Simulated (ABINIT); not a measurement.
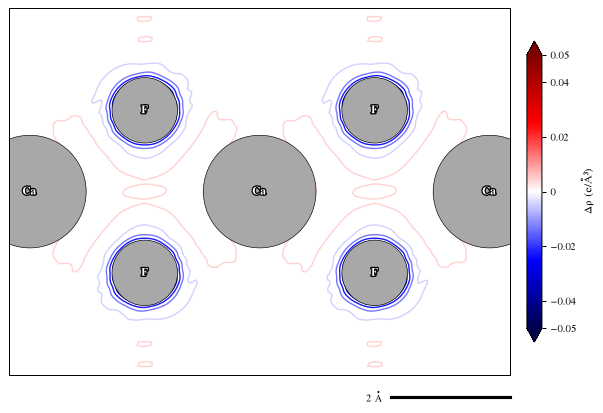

CaF2. Difference of the valence pseudo-densities of two functionals at the same geometry, on the (101̄) plane of the calculation cell: one of PBEsol and r2SCAN less the other.

Both computed with ABINIT (plane waves, PAW), on the same k-point mesh. Grey discs cover the atomic cores.

Which was subtracted from which, and what does the map show?

It is PBEsol less r2SCAN. Against r2SCAN, PBEsol gives more density around Ca (+0.006 e/Å³ on average at 1.2 Å from the nucleus), less density around F (−0.007 e/Å³ on average at 0.7 Å from the nucleus) and a change of +0.010 e/Å³ at the midpoint of Ca–F.

Time and hardware: of two timed runs behind this (inputs of 3 atoms), the shorter needed 23 s of wall time and the longer 67 s, on one thread of Arm Neoverse N1. The hosts were shared, so the times are rough.
